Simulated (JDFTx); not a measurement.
# Run report: HfO2, geometry relaxation (part 1 of 2)

System: HfO2 (Fm-3m, 3 atoms in the cell).
Method: Kohn-Sham DFT of a periodic cell, r2SCAN, SG15-PBE-1.2, no spin polarisation (JDFTx 1.7.0 (patched build)).

The structure derives from an entry of the Crystallography Open Database.

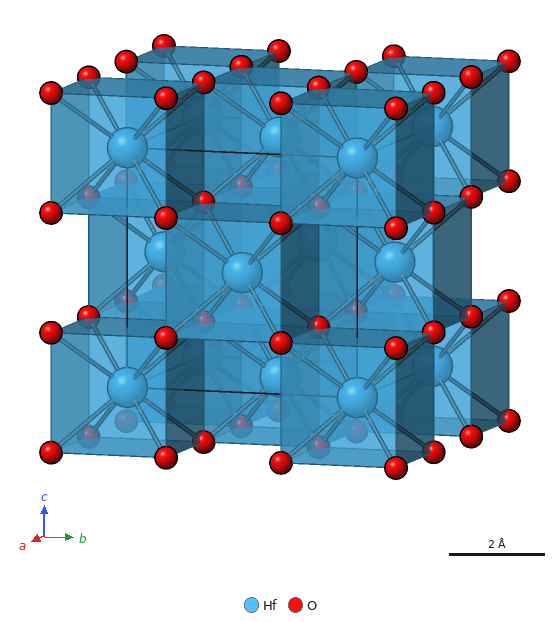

**Figure 1.** The structure as given in the input (polyhedral view of the cell 4 times as large as that of the calculation, set on its symmetry axes, seen slightly off an axis; polyhedra are completed across the faces of the cell). An atom can appear more than once, as a periodic image.

Input file
```
lattice Face-Centered Cubic 9.6659491275
coords-type Lattice
ion Hf     0.0000000000     0.0000000000     0.0000000000 1
ion O      0.7500000000     0.7500000000     0.7500000000 1
ion O      0.2500000000     0.2500000000     0.2500000000 1

ion-species pseudo/Hf.upf
ion-species pseudo/O.upf
elec-cutoff 40 320
elec-ex-corr mgga-x-r2scan mgga-c-r2scan
kpoint-folding 4 4 4
elec-smearing Fermi 0.0018374661
elec-n-bands 26
electronic-SCF nIterations 100 energyDiffThreshold 1e-09
electronic-minimize nIterations 30 energyDiffThreshold 1e-7
forces-output-coords Cartesian
lattice-minimize nIterations 40 energyDiffThreshold 1e-6

dump-name run.$VAR
dump End Ecomponents EigStats BandEigs Kpoints Forces Stress
```

Machine: 1 thread of Intel Xeon (Sapphire Rapids), 16 GiB of memory available, shared host.

Command:
```bash
jdftx -c 1 -i HfO2.in -o HfO2.out
```

What the program printed
```
*************** JDFTx 1.7.0 (patched build) ***************

Input parsed successfully to the following command list (including defaults):
[... the input with its defaults ...]

---------- Setting up symmetries ----------

Found 48 point-group symmetries of the bravais lattice
Found 48 space-group symmetries with basis
Applied RMS atom displacement 0 bohrs to make symmetries exact.

---------- Initializing the Grid ----------
R =
[            0      4.83297      4.83297  ]
[      4.83297            0      4.83297  ]
[      4.83297      4.83297            0  ]
unit cell volume = 225.774
G =
[  -0.650033   0.650033   0.650033  ]
[   0.650033  -0.650033   0.650033  ]
[   0.650033   0.650033  -0.650033  ]
Minimum fftbox size, Smin = [  56  56  56  ]
Chosen fftbox size, S = [  56  56  56  ]

---------- Initializing tighter grid for wavefunction operations ----------
R =
[            0      4.83297      4.83297  ]
[      4.83297            0      4.83297  ]
[      4.83297      4.83297            0  ]
unit cell volume = 225.774
G =
[  -0.650033   0.650033   0.650033  ]
[   0.650033  -0.650033   0.650033  ]
[   0.650033   0.650033  -0.650033  ]
Minimum fftbox size, Smin = [  40  40  40  ]
Chosen fftbox size, S = [  40  40  40  ]

---------- Exchange Correlation functional ----------
Initialized LibXC exchange functional 'Re-regularized SCAN exchange by Furness et al'
Initialized LibXC correlation functional 'Re-regularized SCAN correlation by Furness et al'

---------- Setting up pseudopotentials ----------
Width of ionic core gaussian charges (only for fluid interactions / plotting) set to 0

Reading pseudopotential file 'pseudo/Hf.upf':
  'Hf' pseudopotential, 'PBE' functional
  Generated using ONCVPSP code by D. R. Hamann
  26 valence electrons, 0 orbitals, 8 projectors, 602 radial grid points, with lMax = 3
  Core radius for overlap checks: 2.66 bohrs.

Reading pseudopotential file 'pseudo/O.upf':
  'O' pseudopotential, 'PBE' functional
  Generated using ONCVPSP code by D. R. Hamann
  6 valence electrons, 0 orbitals, 4 projectors, 602 radial grid points, with lMax = 1
  Core radius for overlap checks: 1.29 bohrs.

Initialized 2 species with 3 total atoms.

Folded 1 k-points by 4x4x4 to 64 k-points.

---------- Setting up k-points, bands, fillings ----------
Reduced to 8 k-points under symmetry.
Computing the number of bands and number of electrons
Calculating initial fillings.
nElectrons:  38.000000   nBands: 26   nStates: 8

----- Setting up reduced wavefunction bases (one per k-point) -----
average nbasis = 2726.859 , ideal nbasis = 2728.083

---------- Setting up ewald sum ----------
Optimum gaussian width for ewald sums = 2.051618 bohr.
Real space sum over 1331 unit cells with max indices [  5  5  5  ]
Reciprocal space sum over 3375 terms with max indices [  7  7  7  ]

---------- Allocating electronic variables ----------
Initializing wave functions:  (No orbitals for LCAO)  bandwidth-limited random numbers

--------- Lattice Minimization ---------

Setting the auxilliary hamiltonian equal to the subspace hamiltonian.

-------- Electronic minimization -----------
Will mix electronic and kinetic density at each iteration.
	FillingsUpdate:  mu: +2.158017998  nElectrons: 38.000000
	FillingsUpdate:  mu: -0.090547904  nElectrons: 38.000000
SCF: Cycle:  0   F: -225.291105834812413   dF: -5.164e+01   |Residual|: 1.512e+01   |deigs|: 2.781e+00
	FillingsUpdate:  mu: -0.019522949  nElectrons: 38.000000
SCF: Cycle:  1   F: -226.467626232704930   dF: -1.177e+00   |Residual|: 1.990e+01   |deigs|: 9.453e-01
	FillingsUpdate:  mu: -0.821114464  nElectrons: 38.000000
SCF: Cycle:  2   F: -167.695925867618399   dF: +5.877e+01   |Residual|: 4.729e+01   |deigs|: 2.412e+00
	FillingsUpdate:  mu: +1.960796595  nElectrons: 38.000000
SCF: Cycle:  3   F: -181.706296057347686   dF: -1.401e+01   |Residual|: 2.401e+01   |deigs|: 4.837e+00
	FillingsUpdate:  mu: +0.962750759  nElectrons: 38.000000
SCF: Cycle:  4   F: -236.501742468333987   dF: -5.480e+01   |Residual|: 1.231e+01   |deigs|: 8.712e-01
	FillingsUpdate:  mu: +0.878396827  nElectrons: 38.000000
SCF: Cycle:  5   F: -240.417534459870552   dF: -3.916e+00   |Residual|: 1.515e+01   |deigs|: 1.951e-01
	FillingsUpdate:  mu: +0.771394267  nElectrons: 38.000000
SCF: Cycle:  6   F: -248.828392983930740   dF: -8.411e+00   |Residual|: 1.111e+01   |deigs|: 2.598e-01
	FillingsUpdate:  mu: +0.596857891  nElectrons: 38.000000
SCF: Cycle:  7   F: -244.313844272711123   dF: +4.515e+00   |Residual|: 1.257e+01   |deigs|: 3.106e-01
	FillingsUpdate:  mu: +0.705648583  nElectrons: 38.000000
SCF: Cycle:  8   F: -254.590163820764047   dF: -1.028e+01   |Residual|: 7.930e+00   |deigs|: 2.985e-01
	FillingsUpdate:  mu: +0.616657179  nElectrons: 38.000000
SCF: Cycle:  9   F: -250.585409553880680   dF: +4.005e+00   |Residual|: 1.052e+01   |deigs|: 1.383e-01
	FillingsUpdate:  mu: +0.807346312  nElectrons: 38.000000
SCF: Cycle: 10   F: -254.933347004517401   dF: -4.348e+00   |Residual|: 4.383e+00   |deigs|: 3.186e-01
	FillingsUpdate:  mu: +0.700000000  nElectrons: 38.000000
SCF: Cycle: 11   F: -255.137798098232849   dF: -2.045e-01   |Residual|: 2.079e+00   |deigs|: 9.488e-02
	FillingsUpdate:  mu: +0.700000000  nElectrons: 38.000000
SCF: Cycle: 12   F: -255.170878289892926   dF: -3.308e-02   |Residual|: 1.797e+00   |deigs|: 8.270e-03
	FillingsUpdate:  mu: +0.751388445  nElectrons: 38.000000
SCF: Cycle: 13   F: -253.281029421157228   dF: +1.890e+00   |Residual|: 6.246e+00   |deigs|: 2.310e-01
	FillingsUpdate:  mu: +0.700000000  nElectrons: 38.000000
SCF: Cycle: 14   F: -255.264921958612177   dF: -1.984e+00   |Residual|: 6.192e-01   |deigs|: 1.657e-01
	FillingsUpdate:  mu: +0.700000000  nElectrons: 38.000000
SCF: Cycle: 15   F: -255.250101145305337   dF: +1.482e-02   |Residual|: 3.295e-01   |deigs|: 1.250e-02
	FillingsUpdate:  mu: +0.700000000  nElectrons: 38.000000
SCF: Cycle: 16   F: -255.268976519001285   dF: -1.888e-02   |Residual|: 4.704e-01   |deigs|: 1.505e-02
	FillingsUpdate:  mu: +0.700000000  nElectrons: 38.000000
SCF: Cycle: 17   F: -255.275533070354498   dF: -6.557e-03   |Residual|: 2.304e-01   |deigs|: 1.338e-02
	FillingsUpdate:  mu: +0.700000000  nElectrons: 38.000000
SCF: Cycle: 18   F: -255.292175713591206   dF: -1.664e-02   |Residual|: 1.165e-01   |deigs|: 2.798e-02
	FillingsUpdate:  mu: +0.700000000  nElectrons: 38.000000
SCF: Cycle: 19   F: -255.294216178328668   dF: -2.040e-03   |Residual|: 5.561e-02   |deigs|: 8.945e-03
	FillingsUpdate:  mu: +0.700000000  nElectrons: 38.000000
SCF: Cycle: 20   F: -255.295420628758137   dF: -1.204e-03   |Residual|: 1.641e-02   |deigs|: 7.270e-03
	FillingsUpdate:  mu: +0.700000000  nElectrons: 38.000000
SCF: Cycle: 21   F: -255.295452933492896   dF: -3.230e-05   |Residual|: 9.469e-03   |deigs|: 1.557e-03
	FillingsUpdate:  mu: +0.700000000  nElectrons: 38.000000
SCF: Cycle: 22   F: -255.295467032717681   dF: -1.410e-05   |Residual|: 5.874e-03   |deigs|: 8.067e-04
	FillingsUpdate:  mu: +0.700000000  nElectrons: 38.000000
SCF: Cycle: 23   F: -255.295467267593381   dF: -2.349e-07   |Residual|: 3.454e-03   |deigs|: 4.407e-05
	FillingsUpdate:  mu: +0.700000000  nElectrons: 38.000000
SCF: Cycle: 24   F: -255.295467659097341   dF: -3.915e-07   |Residual|: 1.062e-03   |deigs|: 9.045e-05
	FillingsUpdate:  mu: +0.700000000  nElectrons: 38.000000
SCF: Cycle: 25   F: -255.295467705777355   dF: -4.668e-08   |Residual|: 5.424e-04   |deigs|: 7.975e-05
	FillingsUpdate:  mu: +0.700000000  nElectrons: 38.000000
SCF: Cycle: 26   F: -255.295467710722079   dF: -4.945e-09   |Residual|: 1.098e-04   |deigs|: 4.970e-06
	FillingsUpdate:  mu: +0.700000000  nElectrons: 38.000000
SCF: Cycle: 27   F: -255.295467711626031   dF: -9.040e-10   |Residual|: 6.321e-05   |deigs|: 2.538e-06
	FillingsUpdate:  mu: +0.700000000  nElectrons: 38.000000
SCF: Cycle: 28   F: -255.295467711779594   dF: -1.536e-10   |Residual|: 2.597e-05   |deigs|: 1.691e-06
SCF: Converged (|Delta E|<1.000000e-09 for 2 iters).

Setting wave functions to eigenvectors of Hamiltonian
# Lattice vectors:
R =
[            0      4.83297      4.83297  ]
[      4.83297            0      4.83297  ]
[      4.83297      4.83297            0  ]
unit cell volume = 225.774

# Strain tensor in Cartesian coordinates:
[            0            0            0  ]
[            0            0            0  ]
[            0            0            0  ]

# Stress tensor in Cartesian coordinates [Eh/a0^3]:
[  0.000524404            0            0  ]
[            0  0.000524404            0  ]
[            0            0  0.000524404  ]

# Ionic positions in lattice coordinates:
ion Hf   0.000000000000000   0.000000000000000   0.000000000000000 1
ion O   0.750000000000000   0.750000000000000   0.750000000000000 1
ion O   0.250000000000000   0.250000000000000   0.250000000000000 1

# Forces in Cartesian coordinates:
force Hf  -0.000000000000000   0.000000000000000  -0.000000000000000 1
force O   0.000000000000000   0.000000000000000  -0.000000000000000 1
force O   0.000000000000000  -0.000000000000000  -0.000000000000000 1

# Energy components:
   Eewald =     -207.3436137295471156
       EH =       61.5865400399682912
     Eloc =     -156.7478509219590421
      Enl =      -44.4156658296411493
      Exc =      -25.7636133079583374
       KE =      117.3887360373578019
-------------------------------------
     Etot =     -255.2954677117795370
       TS =        0.0000000000000661
-------------------------------------
        F =     -255.2954677117795939

LatticeMinimize: Iter:   0  F: -255.295467711779594  |grad|_K:  3.368e-02

-------- Electronic minimization -----------
Will mix electronic and kinetic density at each iteration.
	FillingsUpdate:  mu: +0.700000000  nElectrons: 38.000000
	FillingsUpdate:  mu: +0.755330091  nElectrons: 38.000000
SCF: Cycle:  0   F: -255.294747450712379   dF: -2.834e-03   |Residual|: 3.997e-01   |deigs|: 2.086e-04
	FillingsUpdate:  mu: +0.751741444  nElectrons: 38.000000
SCF: Cycle:  1   F: -255.296191293756067   dF: -1.444e-03   |Residual|: 1.716e-01   |deigs|: 9.741e-03
	FillingsUpdate:  mu: +0.700000000  nElectrons: 38.000000
SCF: Cycle:  2   F: -255.296496645633738   dF: -3.054e-04   |Residual|: 3.588e-02   |deigs|: 6.074e-03
	FillingsUpdate:  mu: +0.749440849  nElectrons: 38.000000
SCF: Cycle:  3   F: -255.296517198277712   dF: -2.055e-05   |Residual|: 1.305e-02   |deigs|: 1.717e-03
	FillingsUpdate:  mu: +0.749271119  nElectrons: 38.000000
SCF: Cycle:  4   F: -255.296518573717833   dF: -1.375e-06   |Residual|: 2.735e-03   |deigs|: 1.492e-04
	FillingsUpdate:  mu: +0.749257400  nElectrons: 38.000000
SCF: Cycle:  5   F: -255.296518695946133   dF: -1.222e-07   |Residual|: 1.465e-03   |deigs|: 3.603e-05
	FillingsUpdate:  mu: +0.749213012  nElectrons: 38.000000
SCF: Cycle:  6   F: -255.296518719152630   dF: -2.321e-08   |Residual|: 1.038e-03   |deigs|: 8.058e-05
	FillingsUpdate:  mu: +0.749238521  nElectrons: 38.000000
SCF: Cycle:  7   F: -255.296518735668542   dF: -1.652e-08   |Residual|: 7.556e-05   |deigs|: 4.619e-05
	FillingsUpdate:  mu: +0.749243024  nElectrons: 38.000000
SCF: Cycle:  8   F: -255.296518736780428   dF: -1.112e-09   |Residual|: 2.108e-04   |deigs|: 9.150e-06
	FillingsUpdate:  mu: +0.749238348  nElectrons: 38.000000
SCF: Cycle:  9   F: -255.296518737376005   dF: -5.956e-10   |Residual|: 2.132e-05   |deigs|: 9.594e-06
	FillingsUpdate:  mu: +0.749239820  nElectrons: 38.000000
SCF: Cycle: 10   F: -255.296518737449134   dF: -7.313e-11   |Residual|: 3.135e-05   |deigs|: 2.624e-06
SCF: Converged (|Delta E|<1.000000e-09 for 2 iters).

Setting wave functions to eigenvectors of Hamiltonian
# Lattice vectors:
R =
[            0      4.81754      4.81754  ]
[      4.81754            0      4.81754  ]
[      4.81754      4.81754            0  ]
unit cell volume = 223.618

# Strain tensor in Cartesian coordinates:
[  -0.00319318            0            0  ]
[            0  -0.00319318            0  ]
[            0            0  -0.00319318  ]

# Stress tensor in Cartesian coordinates [Eh/a0^3]:
[  0.000449764            0            0  ]
[            0  0.000449764            0  ]
[            0            0  0.000449764  ]

# Ionic positions in lattice coordinates:
ion Hf   0.000000000000000  -0.000000000000000  -0.000000000000000 1
ion O   0.750000000000000   0.750000000000000   0.750000000000000 1
ion O   0.250000000000000   0.250000000000000   0.250000000000000 1

# Forces in Cartesian coordinates:
force Hf  -0.000000000000000   0.000000000000000   0.000000000000000 1
force O  -0.000000000000000  -0.000000000000000   0.000000000000000 1
force O   0.000000000000000  -0.000000000000000   0.000000000000000 1

# Energy components:
   Eewald =     -208.0078201781807365
       EH =       61.2487689749470121
     Eloc =     -155.7714937327264408
      Enl =      -44.4167554203705421
      Exc =      -25.7765365501416532
       KE =      117.4273181690232093
-------------------------------------
     Etot =     -255.2965187374491336
       TS =        0.0000000000000004
-------------------------------------
        F =     -255.2965187374491336

LatticeMinimize: Iter:   1  F: -255.296518737449134  |grad|_K:  2.861e-02  alpha:  1.000e+00  linmin: -1.000e+00

-------- Electronic minimization -----------
Will mix electronic and kinetic density at each iteration.
	FillingsUpdate:  mu: +0.749239820  nElectrons: 38.000000
	FillingsUpdate:  mu: +0.825858224  nElectrons: 38.000000
SCF: Cycle:  0   F: -255.244199332247092   dF: -8.864e-02   |Residual|: 2.263e+00   |deigs|: 6.390e-03
	FillingsUpdate:  mu: +0.810750412  nElectrons: 38.000000
SCF: Cycle:  1   F: -255.289130179913997   dF: -4.493e-02   |Residual|: 9.653e-01   |deigs|: 5.208e-02
	FillingsUpdate:  mu: +0.796857878  nElectrons: 38.000000
SCF: Cycle:  2   F: -255.298415791157993   dF: -9.286e-03   |Residual|: 1.888e-01   |deigs|: 3.289e-02
	FillingsUpdate:  mu: +0.801992596  nElectrons: 38.000000
SCF: Cycle:  3   F: -255.298988240312298   dF: -5.724e-04   |Residual|: 1.266e-01   |deigs|: 1.195e-02
	FillingsUpdate:  mu: +0.798031912  nElectrons: 38.000000
SCF: Cycle:  4   F: -255.299054530691109   dF: -6.629e-05   |Residual|: 6.948e-02   |deigs|: 6.172e-03
	FillingsUpdate:  mu: +0.799685326  nElectrons: 38.000000
SCF: Cycle:  5   F: -255.299124393439172   dF: -6.986e-05   |Residual|: 1.432e-02   |deigs|: 3.124e-03
	FillingsUpdate:  mu: +0.799434236  nElectrons: 38.000000
SCF: Cycle:  6   F: -255.299126675591481   dF: -2.282e-06   |Residual|: 3.232e-03   |deigs|: 4.403e-04
	FillingsUpdate:  mu: +0.799358922  nElectrons: 38.000000
SCF: Cycle:  7   F: -255.299127048750847   dF: -3.732e-07   |Residual|: 1.120e-03   |deigs|: 1.375e-04
	FillingsUpdate:  mu: +0.799395804  nElectrons: 38.000000
SCF: Cycle:  8   F: -255.299127095862957   dF: -4.711e-08   |Residual|: 1.506e-04   |deigs|: 7.057e-05
	FillingsUpdate:  mu: +0.799396325  nElectrons: 38.000000
SCF: Cycle:  9   F: -255.299127099959520   dF: -4.097e-09   |Residual|: 3.373e-04   |deigs|: 1.264e-06
	FillingsUpdate:  mu: +0.799400184  nElectrons: 38.000000
SCF: Cycle: 10   F: -255.299127101537493   dF: -1.578e-09   |Residual|: 1.042e-04   |deigs|: 5.937e-06
	FillingsUpdate:  mu: +0.799401951  nElectrons: 38.000000
SCF: Cycle: 11   F: -255.299127101724821   dF: -1.873e-10   |Residual|: 3.356e-05   |deigs|: 3.440e-06
	FillingsUpdate:  mu: +0.799402356  nElectrons: 38.000000
SCF: Cycle: 12   F: -255.299127101753925   dF: -2.910e-11   |Residual|: 6.371e-06   |deigs|: 7.617e-07
SCF: Converged (|Delta E|<1.000000e-09 for 2 iters).

Setting wave functions to eigenvectors of Hamiltonian
# Lattice vectors:
R =
[            0        4.733        4.733  ]
[        4.733            0        4.733  ]
[        4.733        4.733            0  ]
unit cell volume = 212.051

# Strain tensor in Cartesian coordinates:
[    -0.020685            0            0  ]
[            0    -0.020685            0  ]
[            0            0    -0.020685  ]

# Stress tensor in Cartesian coordinates [Eh/a0^3]:
[ -1.94814e-05            0            0  ]
[            0 -1.94814e-05            0  ]
[            0            0 -1.94814e-05  ]

# Ionic positions in lattice coordinates:
ion Hf   0.000000000000000  -0.000000000000000   0.000000000000000 1
ion O   0.750000000000000   0.750000000000000   0.750000000000000 1
ion O   0.250000000000000   0.250000000000000   0.250000000000000 1

# Forces in Cartesian coordinates:
force Hf  -0.000000000000000   0.000000000000000  -0.000000000000000 1
force O  -0.000000000000000   0.000000000000000   0.000000000000000 1
force O   0.000000000000000  -0.000000000000000  -0.000000000000000 1

# Energy components:
   Eewald =     -211.7231155621333585
       EH =       59.3820691875519415
     Eloc =     -150.3359613799454166
      Enl =      -44.4215180854238980
      Exc =      -25.8504496005841382
       KE =      117.6498483387808847
-------------------------------------
     Etot =     -255.2991271017539248
       TS =        0.0000000000000004
-------------------------------------
        F =     -255.2991271017539248

LatticeMinimize: Iter:   2  F: -255.299127101753925  |grad|_K:  1.175e-03  alpha:  1.000e+00  linmin:  1.000e+00
```
